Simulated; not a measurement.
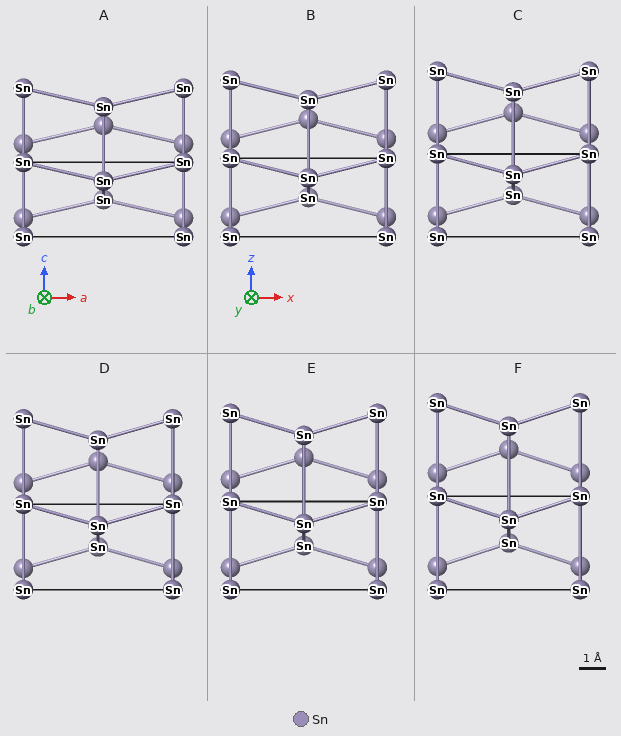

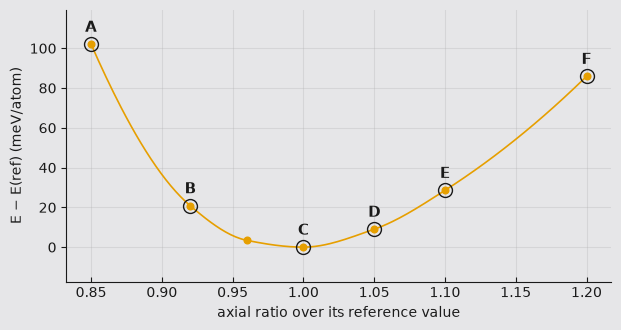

Crystalline Sn (I4_1/amd): the ratio of the cell's length along z to its lengths across, counted as 1 for the reference, is changed at fixed volume (a c/a path), with the atoms kept at their fractional coordinates. x, y and z are the Cartesian axes of the input. The lettered frames are marked on the plot. A ball-and-stick model of the conventional cell (2 times the calculation's cell), repeated 1 × 1 × 2 with one cell outlined, seen along the b axis. Lengths and directions refer to the drawn axes.

Level of theory: DFT PBE, scalar-relativistic, plane waves, PAW. (plane-wave cutoff 420 eV; k-point mesh 24 × 24 × 24; occupations gaussian; smearing width 0.15 eV; no spin polarisation). Energies (free energies at the smearing named) are counted from the relaxed crystal.

**What does the scan show?**

Of the computed points the lowest is at the relative ratio 1.00, 0.0 meV/atom. The distortion keeps the space group I4_1/amd. At the relative ratio 1.20 the cell of the drawing goes a 5.929 → 5.579 Å, b 5.929 → 5.579 Å, c 3.233 → 3.650 Å.

Cost: 7 of the runs behind this (PBE single point; inputs of 2 atoms) needed 53 to 81 s of wall time each (median 64 s), on one thread of Intel Xeon Platinum 8259CL (Skylake/Cascade Lake). Launch command: `dft run input.yaml --threads 1 --pin off --max-ram 2560MiB --backend cpu --events-out ev --progress --plain --runs-dir out`. The hosts were shared with other jobs. The program was a development build.
